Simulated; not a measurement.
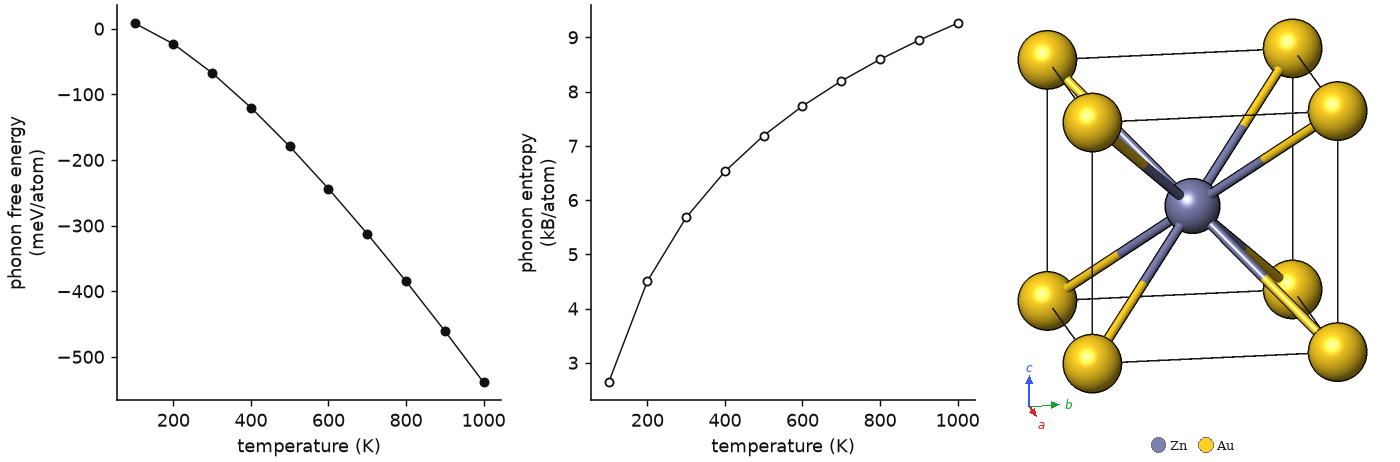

The picture above shows the phonon free energy and phonon entropy against temperature for ZnAu, space group Pm-3m (No. 221). The conventional cell is drawn beside the plot.

Cell as given: a = 3.148 Å, b = 3.148 Å, c = 3.148 Å, α = 90.00°, β = 90.00°, γ = 90.00°; 2 atoms.

How it was computed, with an electronic-structure code: plane-wave density functional theory, PAW datasets, Gaussian smearing 0.15 eV: harmonic lattice thermodynamics at fixed volume from displacements in the supercell given; kB is Boltzmann's constant. Level: r2SCAN, no spin polarisation.

PAW set soft_2; wave cutoff 500 eV; symmetry use detected; k mesh of unit cell 10×10×10; supercell (2, 2, 2).

What does the phonon free energy do across the range?

Answer. It falls from 8 meV/atom at temperature 100 K to −539 meV/atom at 1000 K.

Read off the course of the phonon entropy.

Answer. It rises from 2.639 kB/atom at temperature 100 K to 9.260 kB/atom at 1000 K.

What does the calculation give for the zero point phonon energy?

Answer. 18.6 meV/atom.

Note: a metal or a gap under 0.1 eV, low and unstable modes depend on mesh and smearing.

The r2SCAN phonon run behind this needed 42 s on 4 threads of Intel Xeon 6975P-C (Granite Rapids), with a peak memory of 2.2 GiB. Command: `dft run input.yaml --threads 4 --pin off --max-ram 7168MiB --backend cpu --events-out ev --progress --plain --runs-dir out`. The host was shared, so the time is rough. The program was a development build.
